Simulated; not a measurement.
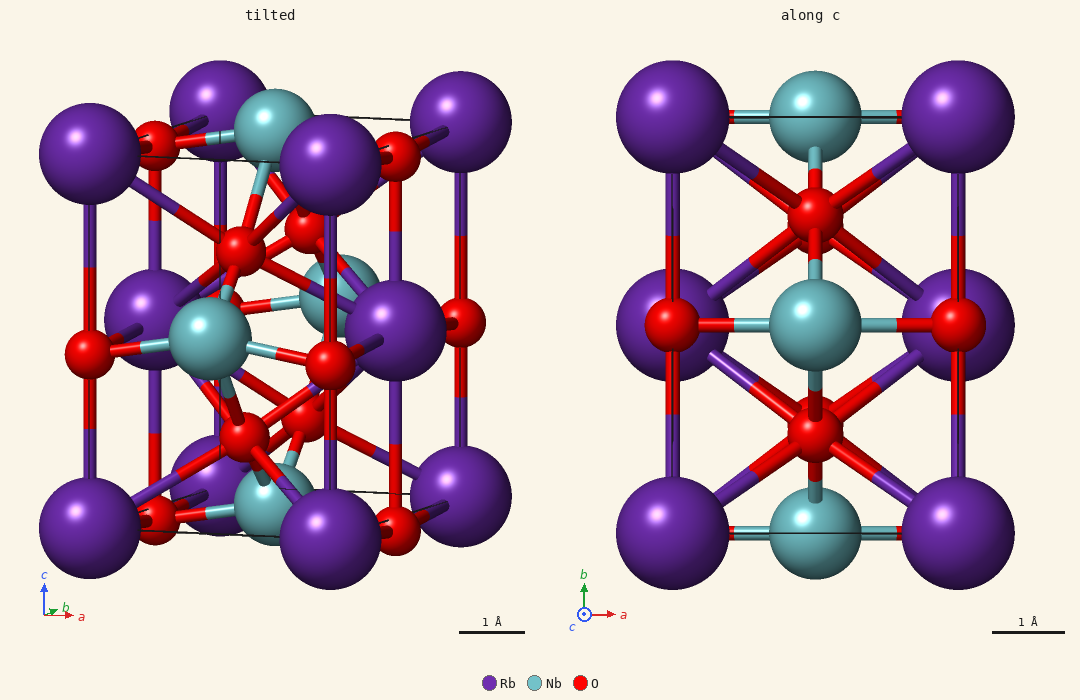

An orthographic ball-and-stick view of the structure, slightly off an axis and along the c axis. The box is the conventional unit cell; atoms on or close to its faces, edges and corners are drawn wherever they repeat. Cell: a = 3.99 Å, b = 5.81 Å, c = 5.86 Å, α = 90.00°, β = 90.00°, γ = 90.00°.

The geometry is that of a measured structure from the Crystallography Open Database, scaled to 99.6 % of the listed volume, without relaxation. It was the input of a calculation with the program.

Summary of the structure:

It has the composition RbNbO₃. The lattice is base-centred orthorhombic and the space group Amm2 (No. 38). The cell comprises 2 formula units: 2 Rb, 2 Nb, 6 O. Neighbours within bonding distance: Rb 12, Nb 6 and O 6.

Results below were computed with DFT, PAW plane waves, r2SCAN; the settings were a 500 eV plane-wave basis, k-points about 0.25 Å⁻¹ apart, Fermi-Dirac smearing of 0.028 eV, no spin polarisation.

Classify it as metallic or gapped, with the value.

A semiconductor at this level, with a gap of 2.88 eV on the k-mesh.

List the Bader charges.

Rb +0.84 e; Nb +2.80 e; O -1.25 to -1.19 e.

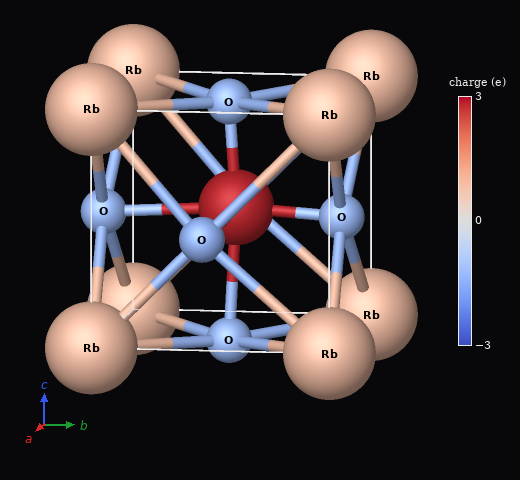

The atoms coloured by those charges. The run's cell of 5 atoms is drawn, so axes and origin can differ from the first picture.

Do the forces and the stress vanish for this geometry?

No. The largest force is 0.65 eV/Å, on Nb. The pressure is 3.0 GPa. The stress isn't hydrostatic: its largest component is 5.1 GPa in size.

The run behind this (5 atoms in its input) needed 68 s (wall time) on one thread (processor not recorded). The program was a development build.
